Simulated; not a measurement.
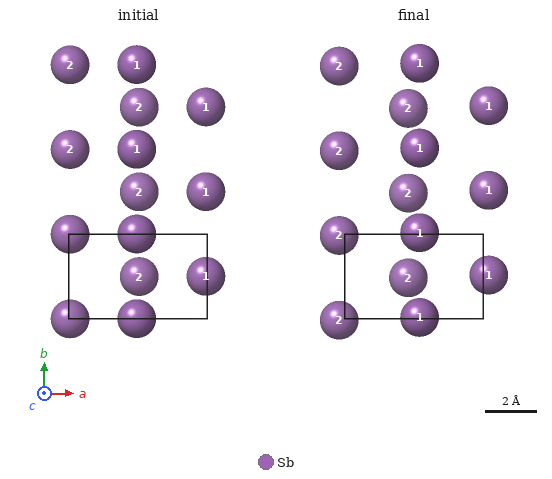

The structure of crystalline Sb (set up in P-1) before (left) and after (right) a relaxation, at one scale.

A spheres-only model of the conventional cell (2 times the calculation's cell), repeated 1 × 3 × 1 with one cell outlined, seen along the c axis. Lengths and directions refer to the drawn axes.

The run lets the atoms move in a fixed cell, from this start: all atoms moved at random, sigma 0.25 A a component.

These are results of Kohn-Sham DFT of a periodic cell, PBE, built-in PAW, not measurements.

The input:
```yaml
crystal:
  lattice:
    - [0.0, -2.37124252, -2.37124252]
    - [-2.37124252, 0.0, -2.37124252]
    - [2.37124252, 2.37124252, -4.74248504]
  atoms:
    - { symbol: Sb, position: [0.48982044, 0.45773603, 0.56014569] }
    - { symbol: Sb, position: [0.01017956, 0.04226397, 0.93985431] }
hamiltonian:
  xc: pbe
  pseudopotentials: { kind: paw }
kpoints:
  mp_grid: { grid: [9, 9, 5] }
scf:
  occupations: { method: fermi_dirac, width: 0.05 }
output:
  forces: true
  stress: true
  eigenvalues: true
  write_density: true
  write_potential: true
  elf: true
  volumetric_format: npy
relax:
  f_tol: 0.01
  max_steps: 40
```

Launched with:
```bash
dft run input.yaml --threads 2 --pin off --max-ram 5632MiB --backend cpu --events-out ev --progress --plain --runs-dir out
```

Describe what moved and what it gained.

The energy falls by 190 meV per atom in 12 accepted moves (15 points after the start). Largest force component: 1.3 eV/Å at the start, 0.0097 eV/Å at the end. The line search rejected the trial steps at points 6, 14 of the run, counted from 0. 1 step only repeated the SCF at the same geometry. The forces were under the threshold at step 4 (counted from 0), but the run went on from there. The largest moves, 0.34 Å, are those of Sb1 and Sb2. Sb1 goes along [3 1 3]. The lattice vectors keep their values. Near-neighbour distances that change, for instance: Sb1–Sb2 3.848 → 3.180 Å, Sb1–Sb2 (another image) 2.931 → 3.597 Å, Sb1–Sb2 (another image) 2.805 → 3.218 Å, Sb1–Sb2 (another image) 3.940 → 3.563 Å. The space group stays P-1 (No. 2).

Timing: the PBE relaxation behind this (2 atoms in its input) needed 2 min on 2 threads of Intel Xeon at 2.7 GHz, with a peak memory of 0.5 GiB. The host was shared, so the time is rough. The program was a development build.
